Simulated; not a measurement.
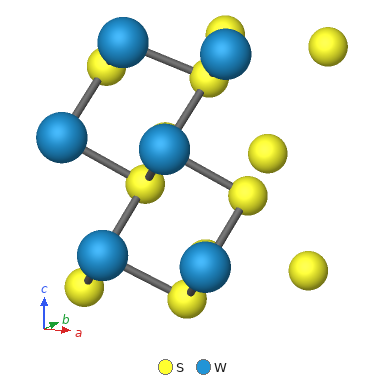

System: O on a slab of content WS₂. The picture shows the clean slab (repeated in the plane, vacuum cut away).

Starting cell:
```xyz
18
Lattice="6.3144 0.0000 0.0000 -1.5786 6.1077 0.0000 0.0000 0.0000 23.5432" Properties=species:S:1:pos:R:3 pbc="T T T"
S     3.1572    1.8394    8.5000
S     0.0000    1.8394    8.5000
S     1.5786    4.8370    8.9693
S     4.7358    4.8370    8.9693
W     1.5786    0.4197    9.6360
W     4.7358    0.4197    9.6360
S     4.7358    2.2474   11.2035
S     1.5786    2.2474   11.2035
S     3.1572    5.3004   11.7219
S     0.0000    5.3004   11.7219
W     3.1573    0.8746   12.4101
W     0.0001    0.8746   12.4101
S     0.0000    2.7911   13.9687
S     3.1572    2.7911   13.9687
S     4.7359    5.6833   14.5233
S     1.5787    5.6833   14.5233
W     4.7358    1.2979   14.9085
W     1.5786    1.2979   14.9085
```

Input of one of the runs behind the figure:
```
crystal:
  lattice:
    - [6.3144062686, 0.0, 0.0]
    - [-1.5786015672, 6.1076900912, 0.0]
    - [0.0, 0.0, 25.5431741842]
  atoms:
    - { symbol: S, position: [0.5752892149, 0.3011568596, 0.3327699189] }
    - { symbol: S, position: [0.0752892149, 0.3011568596, 0.3327699189] }
    - { symbol: S, position: [0.4479885923, 0.7919543692, 0.3511445027] }
    - { symbol: S, position: [0.9479885923, 0.7919543692, 0.3511445027] }
    - { symbol: W, position: [0.2671812128, 0.0687248511, 0.3772422569] }
    - { symbol: W, position: [0.7671812128, 0.0687248511, 0.3772422569] }
    - { symbol: S, position: [0.8419897768, 0.3679591071, 0.4386144288] }
    - { symbol: S, position: [0.3419897768, 0.3679591071, 0.4386144288] }
    - { symbol: S, position: [0.716962488, 0.8678164072, 0.4589088775] }
    - { symbol: S, position: [0.216962488, 0.8678164072, 0.4589088775] }
    - { symbol: W, position: [0.5358088488, 0.1431960696, 0.4858479459] }
    - { symbol: W, position: [0.0358088488, 0.1431960696, 0.4858479459] }
    - { symbol: S, position: [0.1142477351, 0.4569818524, 0.5468592539] }
    - { symbol: S, position: [0.6142477351, 0.4569818524, 0.5468592539] }
    - { symbol: S, position: [0.9826442788, 0.9305222406, 0.5685777047] }
    - { symbol: S, position: [0.4826442788, 0.9305222406, 0.5685777047] }
    - { symbol: W, position: [0.8031345111, 0.2125039325, 0.5836578594] }
    - { symbol: W, position: [0.3031345111, 0.2125039325, 0.5836578594] }
    - { symbol: O, position: [0.3031345111, 0.2125039325, 0.6729184964], spin: 2.0 }
basis:
  ecutwfc: 420
kpoints:
  mp_grid: { grid: [5, 5, 1] }
hamiltonian:
  xc: pbe
  dispersion: d3bj
scf:
  occupations: { method: gaussian, width: 0.05 }
output:
  forces: true
  eigenvalues: true
  populations: true
  write_density: true
  write_potential: true
  elf: true
  volumetric_format: npy
magnetization:
  spin_polarized: true
relax:
  adjacent_minimum: "off"
  f_tol: 0.03
  max_steps: 70
  constraints: [{ sites: [0, 1, 2, 3, 4, 5, 6, 7] }]
efield:
  axis: 3
  dipole_correction: true
  ramp_width: 0.04
```

Launched with:
```bash
dft run input.yaml --threads 4 --pin off --max-ram 10240MiB --backend cpu --events-out ev --progress --plain --runs-dir out
```

Calculation: adsorption at several starting sites on a slab cut from the named crystal, one adsorbate a surface cell, the lower planes held, the adsorption energy counts from the clean slab and the free, spin-polarised adsorbate, negative where bound, plane waves with PAW datasets, Γ-centred k mesh. Level: PBE with D3(BJ), collinear spin.

crystal formula WS2; crystal space group number 160; Miller index h 1; Miller index k 0; Miller index l 1; top plane W; bottom plane S; planes 9; surface cell (2, 1); slab thickness as cut 6.54 Å; vacuum 17 Å; surface area 38.57 Å²; wave cutoff 420 eV; k mesh 5×5×1; occupations Gaussian; smearing width 0.05 eV; boundary dipole corrected; adsorbate O.

Sites are named by a rule of distances and placed in fractions of the cell vectors a and b; the slab's top layers relax too; key: 1 = top site at (0.30, 0.21); 2 = hollow site at (0.03, 0.12).

Describe the result: the adsorption energy of each starting site.

The adsorbate slid sideways from no. 2 (by 0.8 Å). Among these starts the lowest is no. 2, at −8.025 eV; no. 1 is 0.206 eV higher. The height over highest slab atom, in Å, is 1.700 for no. 1 and 1.433 for no. 2. The lateral move, in Å, is 0.33 for no. 1 and 0.85 for no. 2. The dipole change, in e Å, is −0.207 for no. 1 and −0.073 for no. 2.

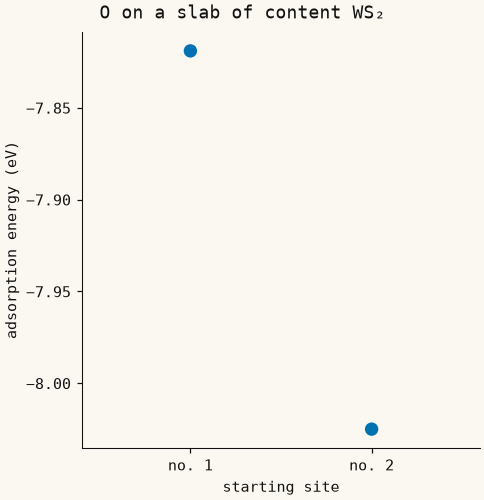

Limits of the calculation: starting moments lost; xc potential rough in thin density.

Cost: 3 timed runs behind this (PBE+D3(BJ) relaxation; inputs of 18 to 19 atoms) took 93 s to 11 min of wall time each, on 4 threads of Intel Xeon 6975P-C (Granite Rapids). The hosts were shared, and the program was a development build.
